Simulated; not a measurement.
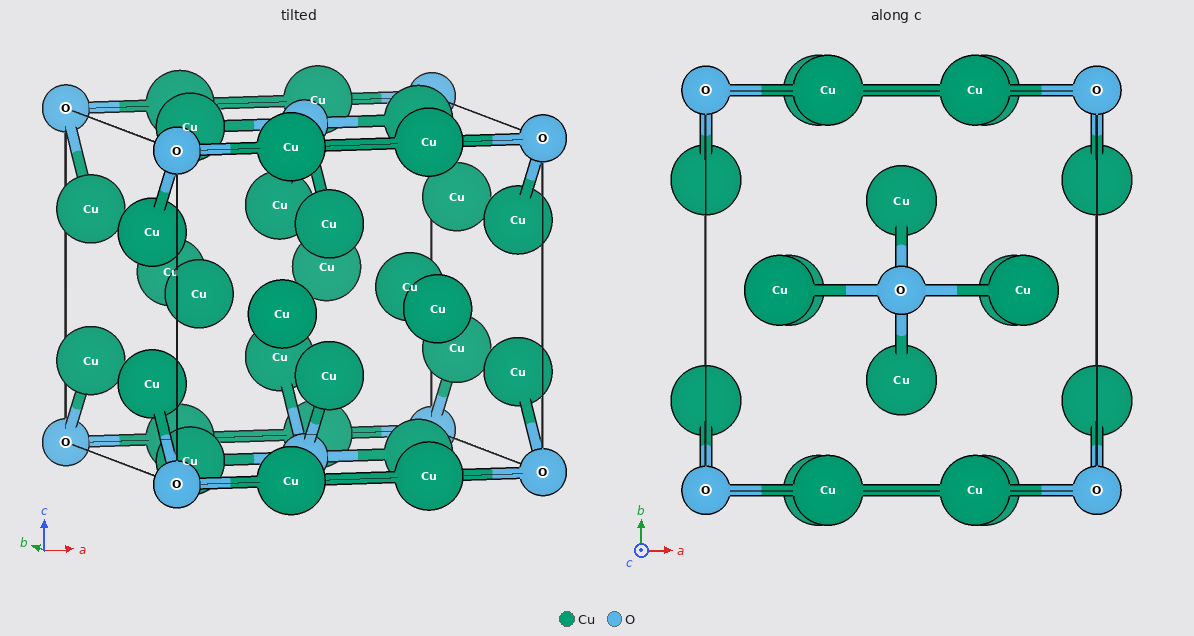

An orthographic ball-and-stick view of the structure, slightly off an axis and along the c axis. The outline marks the conventional unit cell. Cell: a = 6.176 Å, b = 6.319 Å, c = 5.437 Å, α = 90.00°, β = 90.00°, γ = 90.00°.

Explain the picture.

It has the composition Cu8O. It belongs to space group Cmmm (No. 65) and has a base-centred orthorhombic lattice. The cell holds 18 atoms (16 Cu, 2 O), Z = 2. Numbers of contacts at bonding distance: Cu 0 to 2 (mean 1.0) and O 6. Some metal-metal contacts may not be counted.

The cell started as a structure listed in the Materials Project. Earlier steps of the study, as a rule a relaxation of our own, may have changed the cell and positions, so they can lie some per cent off the listed ones. The program was used for an electronic-structure calculation on it.

At this level of theory the run's own cell isn't at rest (stretched, at -6 GPa), so its distances can differ from those at equilibrium, the more so the softer the solid.

Run time: the PBEsol single point behind this (9 atoms in its input) needed 58 s on 2 threads of Intel Xeon at 2.5 GHz (Skylake/Cascade Lake), with a peak memory of 0.99 GiB. The host was shared, and the program was a development build.
